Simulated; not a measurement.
Consider NaH.

```
CELL_PARAMETERS angstrom
2.92998 0.00000 0.00000
0.00000 2.92998 0.00000
0.00000 0.00000 2.92998
ATOMIC_POSITIONS crystal
Na 0.00000 0.00000 0.00000
H 0.50000 0.50000 0.50000
```

Space group Pm-3m; a structure from a database of computed crystals, not necessarily the ambient phase; changed on purpose from its base cell (strained, and its atoms moved where the space group lets them).

All numbers below come from DFT PBE, scalar-relativistic, plane waves, PAW.

Question: What can the converged valence pseudo-density and electron localisation function tell about the bonding?

Answer: Na–H (2.54 Å): the density is about 0.07 e/Å³ at the midpoint; the ELF climbs to about 1 towards the hydrogen (a hydride-like H with a filled shell, bound largely ionically).

Question: Metal or insulator at this level of theory?

Answer: It is gapped, with a Kohn–Sham gap of 1.0 eV on the k-point mesh (the band edges may lie off the mesh, which would make the gap smaller).

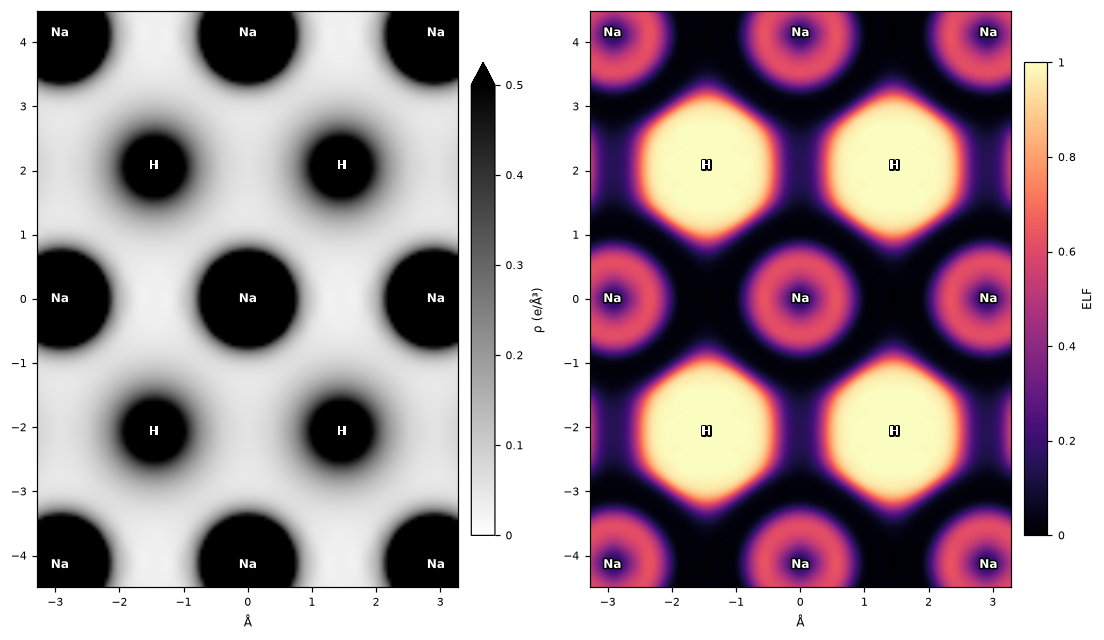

Computed valence pseudo-density and electron localisation function on the (110) plane of the conventional cell, in this order. 

In a PAW calculation such maps are meaningful between the atoms, not at the nuclei.

Timing: the PBE single point behind this (2 atoms in its input) needed 1.6 s on one thread (processor not recorded). Launch command: `dft run input.yaml --threads 1 --pin off --max-ram 1331MiB --backend cpu --events-out ev --progress --plain --runs-dir out`. The program was a development build.
